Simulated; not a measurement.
System: Al8In8Sb16F (cell with a defect).

The calculation's input:

```
crystal:
  lattice:
    - [0.0, 9.0766373438, 6.4307108723]
    - [9.0766373438, 0.0, -6.4307108723]
    - [-9.0766373438, 0.0, -6.4307108723]
  atoms:
    - { symbol: Al, position: [0.0, 0.25, 0.75] }
    - { symbol: Al, position: [0.5, 1.0, 0.5] }
    - { symbol: Al, position: [-0.0008758993, 0.4928454639, 0.5049447812], spin: 0.091 }
    - { symbol: Al, position: [0.0, 0.0, 1.0] }
    - { symbol: Al, position: [0.509858918, 0.7457231709, 0.7520732715], spin: 0.091 }
    - { symbol: Al, position: [0.5, 0.25, 0.25] }
    - { symbol: Al, position: [0.0, 0.75, 0.25] }
    - { symbol: Al, position: [0.5, 0.5, 1.0] }
    - { symbol: In, position: [0.25, 0.25, 0.5] }
    - { symbol: In, position: [0.75, 0.0, 0.25] }
    - { symbol: In, position: [0.25, 0.5, 0.25] }
    - { symbol: In, position: [0.2429026059, -0.0033583048, 0.7451577575], spin: 0.091 }
    - { symbol: In, position: [0.75, 0.75, 0.5] }
    - { symbol: In, position: [0.75, 0.25, 0.0] }
    - { symbol: In, position: [0.2558939013, 0.7593165811, 0.0028285967], spin: 0.091 }
    - { symbol: In, position: [0.75, 0.5, 0.75] }
    - { symbol: Sb, position: [0.2455475804, 0.5122609389, 0.5194083628], spin: 0.091 }
    - { symbol: Sb, position: [0.75, 0.2588067331, 0.2588067331] }
    - { symbol: Sb, position: [0.25, 0.7588067331, 0.2588067331] }
    - { symbol: Sb, position: [0.25, 0.2588067331, 0.7588067331] }
    - { symbol: Sb, position: [0.75, 0.0088067331, 0.5088067331] }
    - { symbol: Sb, position: [0.75, 0.5088067331, 0.0088067331] }
    - { symbol: Sb, position: [0.2367493417, -0.0067193339, 0.0014922614], spin: 0.091 }
    - { symbol: Sb, position: [0.75, 0.7588067331, 0.7588067331] }
    - { symbol: Sb, position: [0.0, 0.9911932669, 0.2411932669] }
    - { symbol: Sb, position: [0.4985272046, 0.7393674078, 0.9964091876], spin: 0.091 }
    - { symbol: Sb, position: [0.0, 0.2411932669, 0.9911932669] }
    - { symbol: Sb, position: [-0.0020843562, 0.7357040042, 0.4954601319], spin: 0.091 }
    - { symbol: Sb, position: [0.5, 0.4911932669, 0.2411932669] }
    - { symbol: Sb, position: [0.5069957716, 0.9896329416, 0.7390540696], spin: 0.091 }
    - { symbol: Sb, position: [-0.0070706277, 0.4924849437, 0.7353509582], spin: 0.091 }
    - { symbol: Sb, position: [0.5, 0.2411932669, 0.4911932669] }
    - { symbol: F, position: [0.2502756614, 0.7577356576, 0.7576025224], spin: 0.091 }
  host:
    lattice:
      - [4.5383186719, 0.0, 0.0]
      - [0.0, 4.5383186719, 0.0]
      - [0.0, 0.0, 6.4307108723]
    atoms:
      - { symbol: Al, position: [0.0, 0.0, 0.0] }
      - { symbol: In, position: [0.5, 0.5, 0.5] }
      - { symbol: Sb, position: [0.0, 0.5, 0.2323865337] }
      - { symbol: Sb, position: [0.5, 0.0, 0.7676134663] }
basis:
  ecutwfc: 420
  xc_grid: 2
kpoints:
  mp_grid: { grid: [2, 2, 2], shift: [0.5, 0.5, 0.5] }
hamiltonian:
  xc: pbe
scf:
  occupations: { method: gaussian, width: 0.02 }
output:
  forces: true
  stress: false
  eigenvalues: true
  populations: true
  charged_corrections:
    defect_position: [0.25, 0.75, 0.75]
    epsilon: [[18.0148, 0.0, 0.0], [0.0, 18.0148, 0.0], [0.0, 0.0, 16.9512]]
  write_density: true
  write_potential: true
  elf: true
  volumetric_format: npy
magnetization:
  spin_polarized: true
relax:
  adjacent_minimum: "off"
  f_tol: 0.025
  max_steps: 45
```

Command:

```sh
dft run input.yaml --threads 4 --pin off --max-ram 10240MiB --backend cpu --events-out ev --progress --plain --runs-dir out
```

The fields are those of the run's last geometry, not of the input's.

The program warned that a starting moment wasn't kept; spin-polarised, but the moments vanished.

These are results of DFT PBE, scalar-relativistic, plane waves, PAW, not measurements.

> What will maps of the valence pseudo-density and electron localisation function show?

Al–Sb (2.72 Å): ρ at the midpoint is about 0.38 e/Å³; the ELF peaks at about 0.90 between the atoms.
In–Sb (2.83 Å): ρ at the midpoint is about 0.35 e/Å³; the ELF peaks at about 0.65 between the atoms.

> Metal or insulator at this level of theory?

It has no gap at the Fermi level in this calculation.

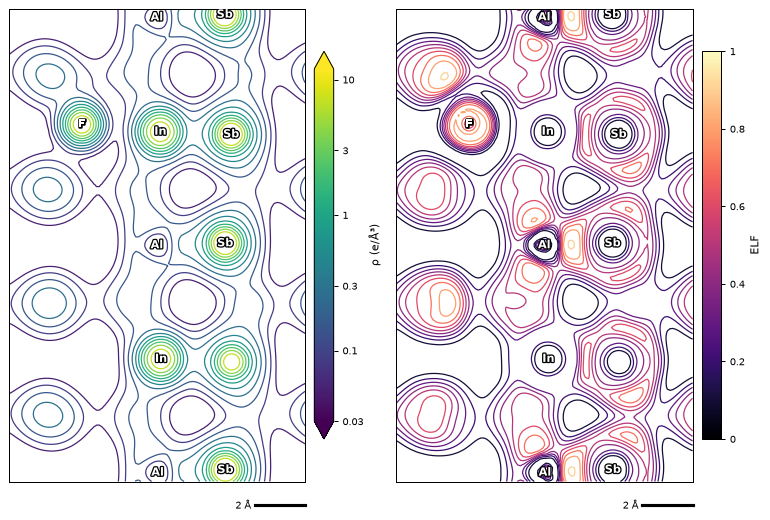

Computed valence pseudo-density and electron localisation function on the (110) plane of the calculation cell, in this order. Atoms just off the plane (Sb, 0.3 Å away) can leave unmarked features too.

The density is the valence pseudo-density of a PAW calculation; it isn't the true density close to the nuclei.

Time and hardware: the PBE relaxation behind this (33 atoms in its input) took 12 min (wall time) on 4 threads of Intel Xeon 6975P-C (Granite Rapids), with a peak memory of 4.8 GiB. The machine was shared with other jobs. The program was a development build.
